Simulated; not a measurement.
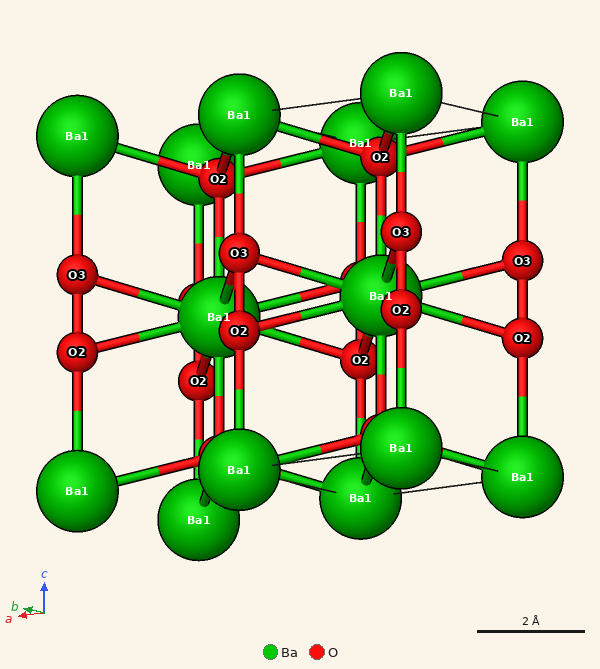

The starting point is a symmetric starting cell of BaO2. Style: ball-and-stick. Shown: the conventional cell (2 times the calculation's cell), repeated 2 × 1 × 1 with one cell outlined, from a free direction. Lengths and directions refer to the drawn axes.

Computed with an electronic-structure code, DFT PBE, scalar-relativistic, plane waves, PAW. Set-up: plane-wave cutoff 420 eV; k-point mesh 10 × 10 × 10; occupations gaussian; smearing width 0.02 eV; no spin polarisation.

Change: The cell is strained by +5.2 % along c and −3.8 % across it (volume −2.6 %) and the O atoms are displaced by 0.19 Å relative to the cell: O2 0.19 Å along −c. No relaxation follows. The starting cell wasn't computed here and needn't be at equilibrium, so the pressure needn't be due to the change alone.

Input file:
```yaml
crystal:
  lattice:
    - [-1.828550592, 1.828550592, 3.565509707]
    - [1.828550592, -1.828550592, 3.565509707]
    - [1.828550592, 1.828550592, -3.565509707]
  atoms:
    - { symbol: Ba, position: [0.0, 0.0, 0.0] }
    - { symbol: O, position: [0.3635982783, 0.3635982783, 0.0] }
    - { symbol: O, position: [0.6364017217, 0.6364017217, 0.0] }
basis:
  ecutwfc: 420
kpoints:
  mp_grid: { grid: [10, 10, 10] }
hamiltonian:
  xc: pbe
scf:
  occupations: { method: gaussian, width: 0.02 }
output:
  forces: true
  stress: true
  eigenvalues: true
```

Launched with:
```bash
dft run input.yaml --threads 1 --pin off --max-ram 1331MiB --backend cpu --events-out ev --progress --plain --runs-dir out
```

What is the effect?

Near-neighbour distances before and after: O–O 1.482 → 1.945 Å, Ba–O 2.648 → 2.593 Å, Ba–O 2.788 → 2.763 Å. The space group stays I4/mmm (No. 139). The pressure is 1.5 GPa (not all of it need come from the change, since the unchanged cell can be under pressure at this level too). The principal stresses (compression positive) are −15.4 GPa along c and 9.9 GPa across it. The largest forces, 3.6 eV/Å, act on O2 and O3; on O2 it points along +c. The forces point straight back along the displacements (cosine −1.00).

The changed structure in the same view:

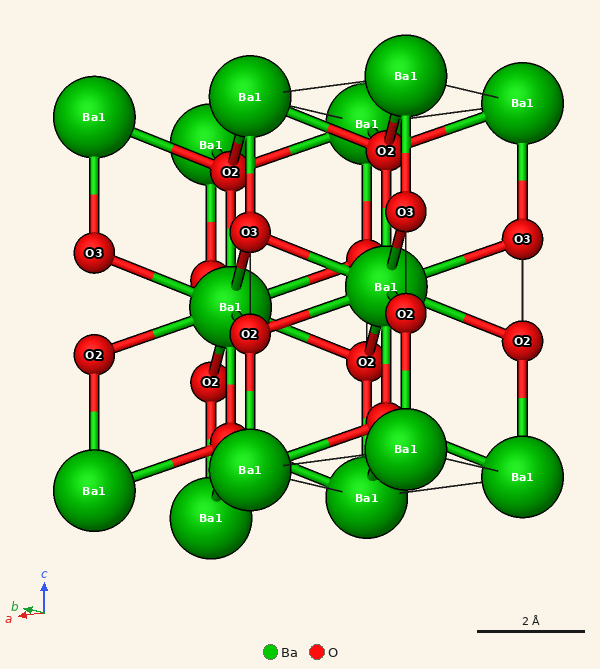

The PBE single point behind this (3 atoms in its input) took 2.2 s of wall time on one thread (processor not recorded). The program was a development build.
